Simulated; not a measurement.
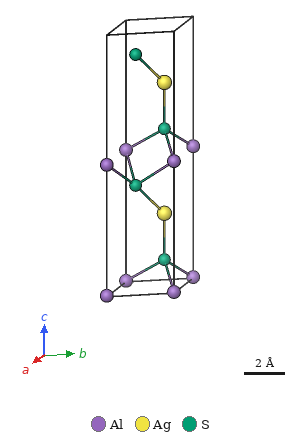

Phonons of solid AlAgS$_{2}$, at the zone centre of a doubled cell. The picture is a ball-and-stick view of the cell of the calculation, seen slightly off an axis.

The calculation used DFT PBE, scalar-relativistic, plane waves, PAW.

Input
```yaml
crystal:
  lattice:
    - [3.5420091934, 0.0, 0.0]
    - [-1.7710045967, 3.0674699419, 0.0]
    - [0.0, 0.0, 13.759093037]
  atoms:
    - { symbol: Al, position: [0.0, 0.0, 0.0041536456] }
    - { symbol: Al, position: [0.0, 0.0, 0.5041536456] }
    - { symbol: Ag, position: [0.3333333333, 0.6666666667, 0.2716614285] }
    - { symbol: Ag, position: [0.3333333333, 0.6666666667, 0.7716614285] }
    - { symbol: S, position: [0.3333333333, 0.6666666667, 0.0946476746] }
    - { symbol: S, position: [0.3333333333, 0.6666666667, 0.5946476746] }
    - { symbol: S, position: [0.6666666667, 0.3333333333, 0.4020372512] }
    - { symbol: S, position: [0.6666666667, 0.3333333333, 0.9020372512] }
basis:
  ecutwfc: 420
kpoints:
  mp_grid: { grid: [9, 9, 2] }
hamiltonian:
  xc: pbe
scf:
  occupations: { method: gaussian, width: 0.05 }
output:
  eigenvalues: true
phonons:
  method: fd
  supercell: [1, 1, 1]
  amplitude: 0.02
  eigenvectors: true
  dielectric: false
```

Run as
```bash
dft run input.yaml --threads 2 --pin off --max-ram 5120MiB --backend cpu --events-out ev --progress --plain --runs-dir out
```

Frequencies are those without the non-analytic (LO–TO) term.

List the modes.

Answer. The calculation's cell holds 8 atoms, so there are 21 modes besides the translations, in 14 levels. The lowest is so near zero that its sign isn't certain.

```tsv
level	degeneracy	frequency (cm⁻¹)	origin
1	2	14	zone boundary
2	2	26	zone centre
3	2	53	zone boundary
4	1	115	zone boundary
5	2	156	zone boundary
6	1	164	zone boundary
7	2	167	zone centre
8	1	188	zone centre
9	2	308	zone centre
10	2	312	zone boundary
11	1	332	zone centre
12	1	338	zone boundary
13	1	429	zone centre
14	1	461	zone boundary
```

The modes drawn as arrows (one member of each degenerate set), 6 of the levels:

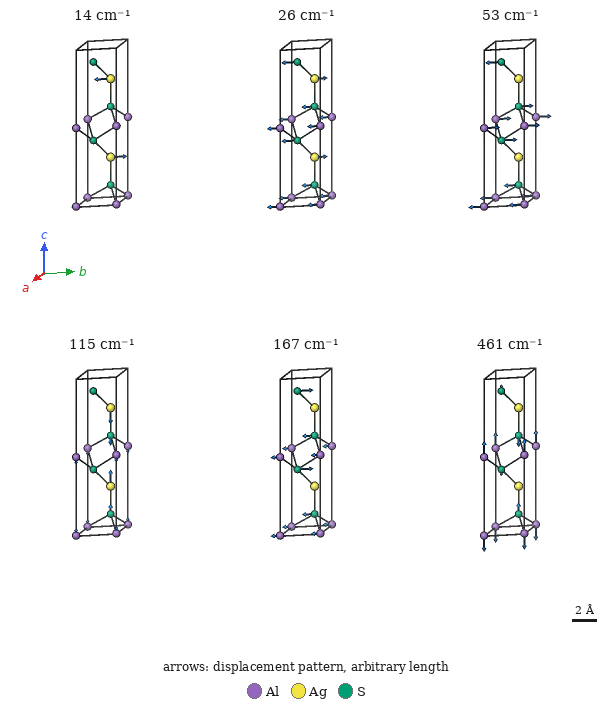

The PBE phonon run behind this took 1.8 min (wall time) on 2 threads of Arm Neoverse V2, with a peak memory of 0.56 GiB. The host was shared with other jobs. The program was a development build.
